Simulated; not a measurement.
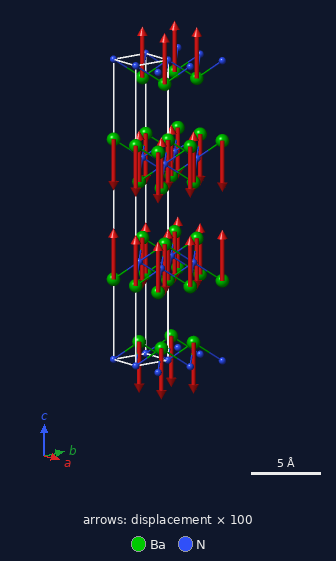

This is a relaxation of solid Ba2N (set up in R-3m). The starting structure is drawn; red arrows show the displacements (the part carried along by the change of the cell is left out), magnified 100 times.

The picture is a ball-and-stick view of the conventional cell (3 times the calculation's cell), repeated 2 × 2 × 1 with one cell outlined, seen slightly off an axis. Lengths and directions refer to the drawn axes.

These are results of DFT r2SCAN, scalar-relativistic, plane waves, PAW, not measurements.

The input:
```yaml
crystal:
  lattice:
    - [1.9953990947, 1.1520442045, 7.35967]
    - [-1.9953990947, 1.1520442045, 7.35967]
    - [0.0, -2.3040884089, 7.35967]
  atoms:
    - { symbol: Ba, position: [0.2669, 0.2669, 0.2669] }
    - { symbol: Ba, position: [0.7331, 0.7331, 0.7331] }
    - { symbol: "N", position: [0.0, 0.0, 0.0] }
basis:
  ecutwfc: 500
kpoints:
  mp_grid: { grid: [12, 12, 12] }
hamiltonian:
  xc: r2scan
scf:
  occupations: { method: gaussian, width: 0.1 }
output:
  forces: true
  stress: true
  eigenvalues: true
relax:
  adjacent_minimum: "off"
  f_tol: 0.005
  max_steps: 80
  cell: { stress_tol: 0.05 }
```

Command:
```bash
dft run input.yaml --threads 1 --pin off --max-ram 2560MiB --backend cpu --events-out ev --progress --plain --runs-dir out
```

> Which element moves most?

Barium: up to 0.038 Å, against 0.000 Å for nitrogen.

> What did the optimiser do to the structure, and how much energy did it gain?

The energy falls by 23.3 meV per cell of the calculation in 5 accepted moves (6 points after the start). Largest force component: 0.081 eV/Å at the start, 0.00087 eV/Å at the end. Pressure: 1.11 GPa at the start and 0.00 GPa at the end. The SCF was repeated once at an unchanged geometry on a basis and grid sized afresh for the cell, which shifted the energy by 0.3 meV per cell of the calculation at most. The largest moves relative to the cell, 0.038 Å, are those of Ba1 and Ba2. Ba2 goes along −c. N stays in place. The drawn cell changes as follows: a = b 3.991 → 4.011 Å (+0.5 %), c 22.079 → 22.971 Å (+4.0 %); the volume changes by +5.1 %. Among the contacts that change: Ba1–N3 2.731 → 2.753 Å. The space group stays R-3m (No. 166).

Timing: a run of the r2SCAN cell relaxation behind this (3 atoms in its input) needed 6 min on one thread of Arm Neoverse V1, with a peak memory of 0.89 GiB. The host was shared, and the program was a development build.
